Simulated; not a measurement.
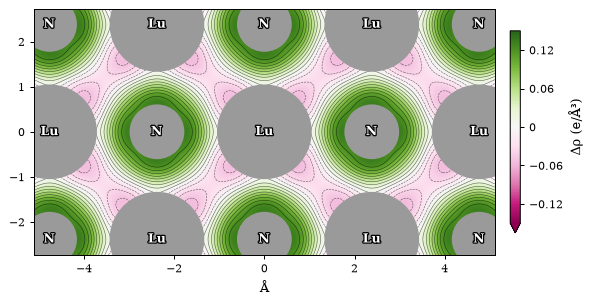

The picture shows: LuN. Deformation density (self-consistent density less superposed neutral spherical atoms): a map on the (010) plane of the conventional cell, with grey discs over the atomic cores. Cores are masked to 1.0 Å (Lu) and 0.6 Å (N).

Space group Fm-3m.

Method: DFT PBE, scalar-relativistic, plane waves, PAW.

Core electrons are frozen (PAW), so the fields are smoothed inside the atomic spheres.

Question: Describe the bonding charge.

Answer: Lu–N (2.38 Å): Δρ is +0.03 e/Å³ at the midpoint (close to a masked core, so read it with care).
- Lu–Lu (3.37 Å): Δρ is −0.03 e/Å³ at the midpoint.
- Over the whole cell, outside the masked cores, the largest gain lies at the edge of the masked core of N, and the largest loss lies at the edge of the masked core of Lu.
- In all about 0.29 e an atom is rearranged against the free atoms.
- Bader charges: Lu +1.86 and N −1.86 e.

The run took 17 s on 1 thread of Arm Neoverse N1, with other jobs on the host, peak memory 0.32 GiB.
